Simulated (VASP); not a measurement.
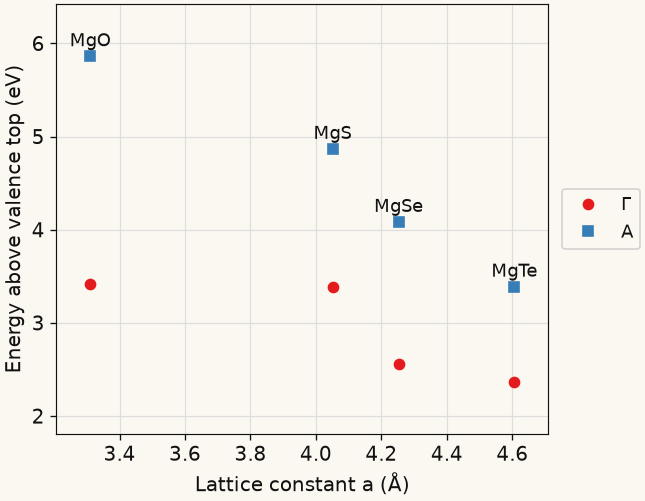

Lowest conduction level at each named k point, counted from the valence-band top at Γ, for four wurtzite crystals against the lattice constant, each in the cell that this method relaxed. All by VASP with PBE, without spin-orbit coupling, no moments; potentials: VASP PAW PBE potentials, release 64 (Mg, O) (MgO); VASP PAW PBE potentials, release 64 (Mg, S) (MgS); VASP PAW PBE potentials, release 64 (Mg, Se) (MgSe); VASP PAW PBE potentials, release 64 (Mg, Te) (MgTe).

Q: How does the value at Γ change from O to Te?

A: MgO 3.42, MgS 3.38, MgSe 2.56 and MgTe 2.37 eV: it falls by 1.05 eV overall, and MgO and MgS lie too close to rank.

Q: With the valence top at Γ, which of these have their lowest conduction level there too?

A: MgO, MgS, MgSe and MgTe (direct among these points).

| compound | a (Å) | k mesh | Γ (eV) | A (eV) |
| --- | --- | --- | --- | --- |
| MgO | 3.311 | 12×12×6 | 3.42 | 5.86 |
| MgS | 4.051 | 9×9×4 | 3.38 | 4.87 |
| MgSe | 4.253 | 7×7×4 | 2.56 | 4.08 |
| MgTe | 4.606 | 9×9×4 | 2.37 | 3.39 |

LDA, GGA and most meta-GGA functionals understate gaps. Spin-orbit coupling is left out, which matters for Te and Se. The usual form of MgO is rocksalt. The cell was derived from a database entry in an earlier step, so it needn't be the measured one. The usual form of MgS is rocksalt. The usual form of MgSe is rocksalt. MgTe: the cell was derived from a database entry in an earlier step, so it needn't be the measured one.

Run times: 4 timed runs behind this (PBE cell relaxation; inputs of 4 atoms) took 47 s to 2.2 min of wall time each, on one MPI rank of AMD EPYC 9R45 (Zen 5) or Intel Xeon 6975P-C (Granite Rapids). Launch command: `mpirun -np 1 vasp_std > vasp.out`. The hosts were shared with other jobs, which can slow a run.
